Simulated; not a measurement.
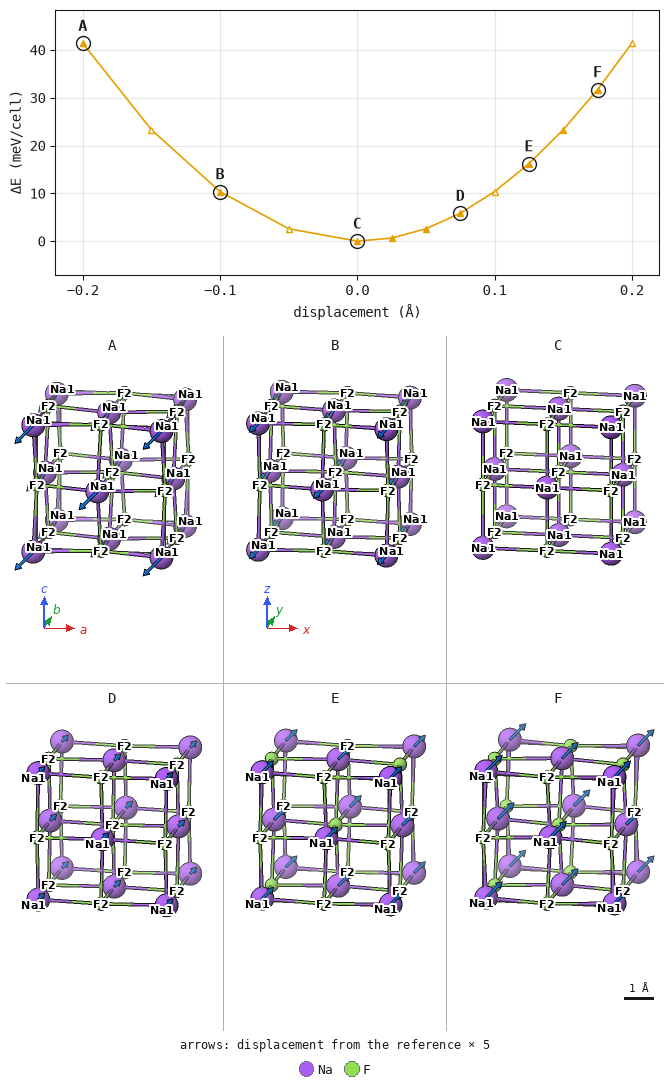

Energy scan for solid NaF (Fm-3m), in which the whole Na sublattice is shifted rigidly, along Cartesian [1 1 1], all else fixed. The lettered frames are marked on the plot. Hollow markers are points alike by symmetry, not computed again. The picture is a ball-and-stick view of the conventional cell (4 times the calculation's cell), seen slightly off an axis. Blue arrows: displacements from the reference. Lengths and directions refer to the drawn axes.

Method: DFT PBEsol, scalar-relativistic, plane waves, PAW. Settings: plane-wave cutoff 420 eV; k-point mesh 8 × 8 × 8; occupations gaussian; smearing width 0.05 eV; no spin polarisation. Energies (free energies at the smearing named) are counted from the cell as listed in its source, which wasn't relaxed.

Question: Describe the profile.

Answer: The lowest computed point lies at the displacement 0.00 Å (0.0 meV/cell). The end points stand at 41.4 meV/cell (−0.20 Å) and 41.4 meV/cell (0.20 Å). A fit over the points gives a curvature at zero of about 2.1 eV/Å² per cell. The well is symmetric. At the highest point the shortest interatomic distance is 2.21 Å, against 2.32 Å in the reference. The distortion takes the space group from Fm-3m to R3m.

The computed points:

| displacement (Å) | ΔE (meV/cell) |
| --- | --- |
| −0.200 | 41.4 |
| −0.150 | 23.3 |
| −0.100 | 10.4 |
| −0.050 | 2.6 |
| 0.000 | 0.0 |
| 0.025 | 0.6 |
| 0.050 | 2.6 |
| 0.075 | 5.8 |
| 0.100 | 10.4 |
| 0.125 | 16.2 |
| 0.150 | 23.3 |
| 0.175 | 31.7 |
| 0.200 | 41.4 |

Points that are alike by symmetry were computed once.

Run times: 9 of the runs behind this (PBEsol single point; inputs of 2 atoms) took 0.83 to 3.9 s of wall time each (median 3.4 s), on one thread of Arm Neoverse V1 (where recorded). Some hosts were shared, so the times are rough. The program was a development build.
